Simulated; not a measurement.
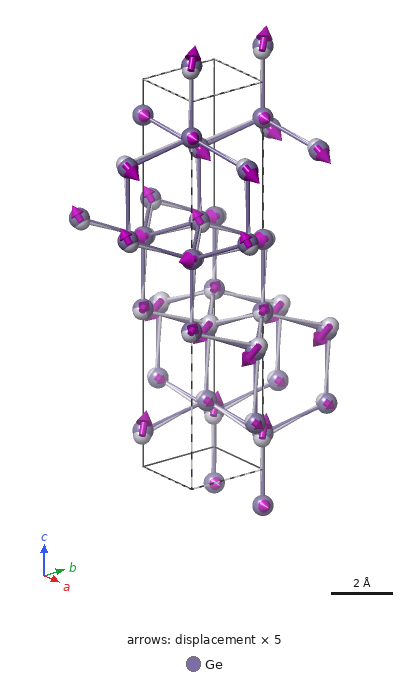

This is a relaxation of solid Ge (set up in P1). The starting structure is drawn faded, the final one solid; purple arrows show the displacements, magnified 5 times.

Style: ball-and-stick. Shown: the cell of the calculation, slightly off an axis.

Case: all atoms moved at random, sigma 0.1 Å for each component; relaxed back.

All numbers below come from an electronic-structure code, DFT PBEsol, scalar-relativistic, plane waves, PAW. Settings: plane-wave cutoff 420 eV; k-point mesh 12 × 12 × 4; occupations gaussian; smearing width 0.15 eV; no spin polarisation; cell and atoms relaxed; force threshold 0.01 eV/Å; at most 80 steps.

### Describe the change and its energy.

The energy falls by 118 meV per atom in 3 accepted moves (4 points after the start). Largest force component: 2.4 eV/Å at the start, 0.0021 eV/Å at the end. The pressure goes from 1.34 to 0.05 GPa. At 1 point the geometry stayed and the basis and grid were re-selected for the new cell (energy shift of less than 0.05 meV per atom at most each time). The largest move relative to the cell is that of a Ge atom, 0.22 Å roughly along [−3 −1 −1]. The volume changes by −0.1 %, with a = b 4.004 → 4.003 Å (0.0 %), c 13.145 → 13.142 Å (0.0 %). Among the contacts that change: Ge–Ge 2.679 → 2.474 Å, Ge–Ge 2.258 → 2.454 Å, Ge–Ge 2.281 → 2.454 Å, Ge–Ge 2.618 → 2.454 Å. Among the angles between lasting bonds that change: Ge–Ge–Ge 99.1° → 109.6°, Ge–Ge–Ge 119.6° → 109.7°, Ge–Ge–Ge 118.6° → 109.3°. The space group (tolerance 0.01 Å) goes from P1 (No. 1) to P6_3/mmc (No. 194). Cost: 4 min on 2 threads of AMD EPYC 9R45 96-Core Processor (Zen 5), on a shared host, peak memory 2.4 GiB.
